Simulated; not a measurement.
A series of calculations on Li2Ga

## 1. Relaxation

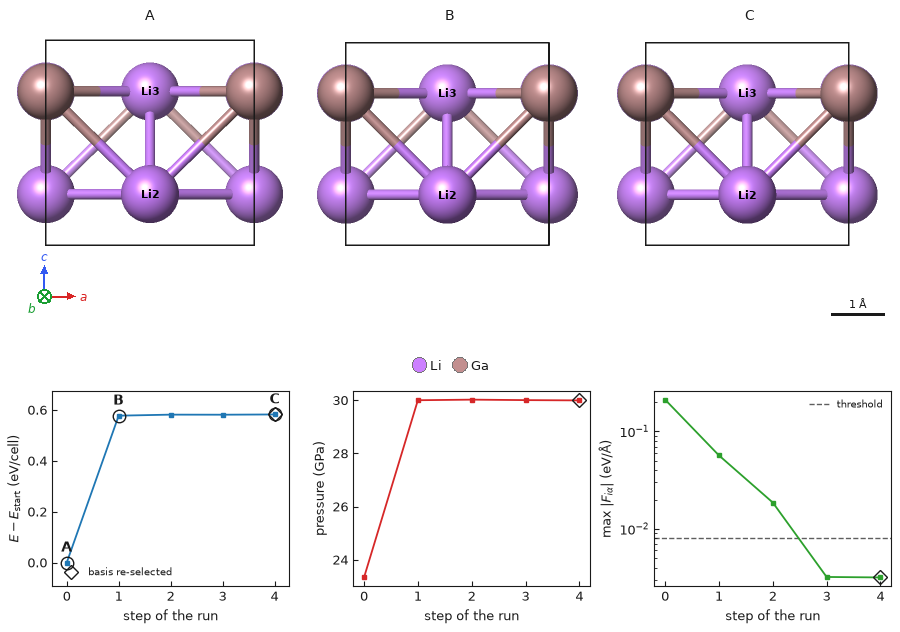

Frames of a relaxation of a crystal of Li$_{2}$Ga (set up in Cmcm), marked on the history of the run. A ball-and-stick model of the conventional cell (2 times the calculation's cell), seen along the b axis. Lengths and directions refer to the drawn axes.

Case: relaxed at 30 GPa.

Computed with DFT r2SCAN, scalar-relativistic, plane waves, PAW.

The input:
```yaml
crystal:
  lattice:
    - [1.9858182872, -4.1965217462, 0.0]
    - [1.9858182872, 4.1965217462, 0.0]
    - [0.0, 0.0, 3.9173800804]
  atoms:
    - { symbol: Li, position: [0.5925185307, 0.4074814693, 0.75] }
    - { symbol: Li, position: [0.4074814693, 0.5925185307, 0.25] }
    - { symbol: Li, position: [0.2422081138, 0.7577918862, 0.75] }
    - { symbol: Li, position: [0.7577918862, 0.2422081138, 0.25] }
    - { symbol: Ga, position: [0.9184667751, 0.0815332249, 0.75] }
    - { symbol: Ga, position: [0.0815332249, 0.9184667751, 0.25] }
basis:
  ecutwfc: 500
kpoints:
  mp_grid: { grid: [10, 10, 10] }
hamiltonian:
  xc: r2scan
scf:
  occupations: { method: gaussian, width: 0.1 }
output:
  forces: true
  stress: true
  eigenvalues: true
  write_density: true
  write_potential: true
  elf: true
  volumetric_format: npy
relax:
  adjacent_minimum: "off"
  f_tol: 0.008
  max_steps: 50
  cell: { stress_tol: 0.08, p_target: 30.0 }
```

Command:
```bash
dft run input.yaml --threads 1 --pin off --max-ram 2560MiB --backend cpu --events-out ev --progress --plain --runs-dir out
```

Describe the path.

The largest moves relative to the cell, 0.021 Å, are those of Ga5 and Ga6. Ga5 goes along +b. By element the largest moves are Ga 0.021 Å, Li 0.011 Å. Cell: a 3.972 → 3.870 Å (−2.6 %), b 8.393 → 8.245 Å (−1.8 %), c 3.917 → 3.869 Å (−1.2 %). Volume −5.5 %. Near-neighbour distances that change, for instance: Li1–Ga5 2.736 → 2.656 Å, Li3–Ga5 2.476 → 2.405 Å, Li1–Li3 2.350 → 2.291 Å, Li1–Ga6 2.791 → 2.737 Å. The space group stays Cmcm (No. 63). After 3 accepted moves (4 points after the start) the energy has risen by 0.582 eV per cell of the calculation. With the target pressure of 30 GPa, the enthalpy E + pV changes by −85.5 meV per cell of the calculation. The largest force component goes from 0.21 to 0.0032 eV/Å. The pressure goes from 23.34 to 30.00 GPa. The SCF was repeated once at an unchanged geometry on a basis and grid sized afresh for the cell, which shifted the energy by 1.0 meV per cell of the calculation at most. Energy changes below include the shifts from bases selected anew. From step 0 to 1: Ga atoms move most (0.02 Å), volume −5.4 %, energy +0.578 eV per cell of the calculation. From step 1 to 4: energy +4.8 meV per cell of the calculation.

```tsv
step	E − E(0), meV/atom	largest force component, eV/Å	pressure, GPa	volume, Å³/atom	note
0	0.00	0.2122	23.34	10.882	
1	96.25	0.0568	30.00	10.292	
2	96.93	0.0186	30.02	10.287	
3	96.88	0.0032	30.01	10.287	
4	97.05	0.0032	30.00	10.287	same geometry, new basis
```

## 2. Relaxation

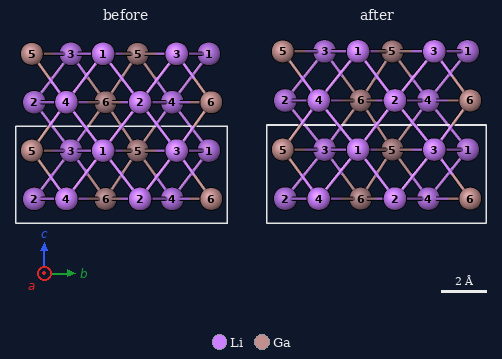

The structure of a crystal of Li$_{2}$Ga (set up in Cmcm) before (left) and after (right) a relaxation, at one scale.

The picture is a ball-and-stick view of the conventional cell (2 times the calculation's cell), repeated 1 × 1 × 2 with one cell outlined, seen along the a axis. Lengths and directions refer to the drawn axes.

Case: relaxed at -3 GPa.

Computed with DFT r2SCAN, scalar-relativistic, plane waves, PAW. Settings: plane-wave cutoff 500 eV; k-point mesh 10 × 10 × 8; occupations gaussian; smearing width 0.1 eV; target pressure -3 GPa; no spin polarisation; cell and atoms relaxed; force threshold 0.008 eV/Å; at most 50 steps.

Summarise the run.

The largest moves relative to the cell, 0.031 Å, are those of Li1, Li2, Ga5 and Ga6. Li2 goes along −b. By element the largest moves are Li 0.031 Å, Ga 0.031 Å. Cell: a 4.543 → 4.680 Å (+3.0 %), b 9.520 → 9.874 Å (+3.7 %), c 4.354 → 4.417 Å (+1.4 %). Volume +8.4 %. Near-neighbour distances that change, for instance: Li3–Ga5 2.873 → 3.004 Å, Li1–Li4 2.732 → 2.830 Å, Li1–Li3 2.694 → 2.782 Å, Li3–Ga6 2.677 → 2.738 Å. The space group stays Cmcm (No. 63). Over 4 accepted moves (5 points after the start) the energy rises by 16.6 meV per atom. With the target pressure of -3 GPa, the enthalpy E + pV changes by −8.0 meV per atom. The largest force component goes from 0.039 to 0.0028 eV/Å. Pressure: −1.02 GPa at the start and −2.99 GPa at the end. At 1 point the geometry stayed and the basis and grid were re-selected for the new cell (energy shift of 0.3 meV per atom at most each time).

## 3. A change

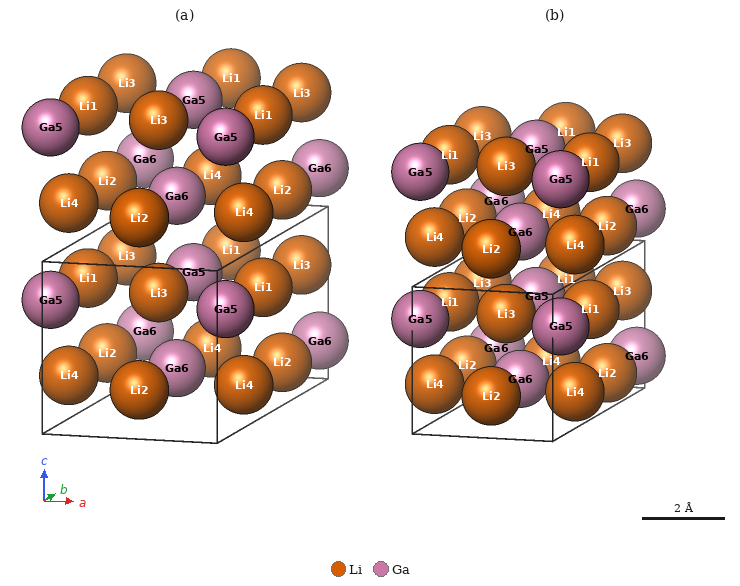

Left: a crystal of Li2Ga (set up in Cmcm). Right: the same structure after one change, at the same scale. A spheres-only model of the conventional cell (2 times the calculation's cell), repeated 1 × 1 × 2 with one cell outlined, seen slightly off an axis. Lengths and directions refer to the drawn axes.

Computed with DFT r2SCAN, scalar-relativistic, plane waves, PAW. Settings: plane-wave cutoff 500 eV; occupations gaussian; smearing width 0.1 eV; no spin polarisation. The k-mesh is chosen for each cell (10×10×8, 10×10×10).

The crystal is put under a hydrostatic pressure of 60 GPa. Cell and atoms are relaxed at that pressure.

> And its effect?

The volume changes by −43.2 %, with a 4.501 → 3.612 Å (−19.7 %), b 9.432 → 7.826 Å (−17.0 %), c 4.314 → 3.683 Å (−14.6 %). The largest moves relative to the cell, 0.087 Å, are those of Ga5 and Ga6. Ga6 goes along −b. By element the largest moves are Ga 0.087 Å, Li 0.061 Å. Near-neighbour distances before and after: Ga–Li 3.178 → 2.489 Å, Ga–Li 2.846 → 2.246 Å, Li–Li 3.123 → 2.582 Å, Ga–Li 3.119 → 2.580 Å. New contacts form: Li1–Ga5 (3.18 → 2.49 Å), Li2–Ga6 (3.18 → 2.49 Å), Li3–Li4 (3.12 → 2.58 Å). The space group stays Cmcm (No. 63). The energy rises by 770 meV per atom. (The two runs use different k-meshes.) The pressure goes from 0.0 to 60.0 GPa.

Run times: 4 of the runs behind this (inputs of 6 atoms) took 3.2 to 4.2 min of wall time each, on one thread of Arm Neoverse V1 or Intel Xeon Platinum 8259CL (Skylake/Cascade Lake). Of these: r2SCAN cell relaxation, 3.8 min. The hosts were shared, so the times are rough. The program was a development build.
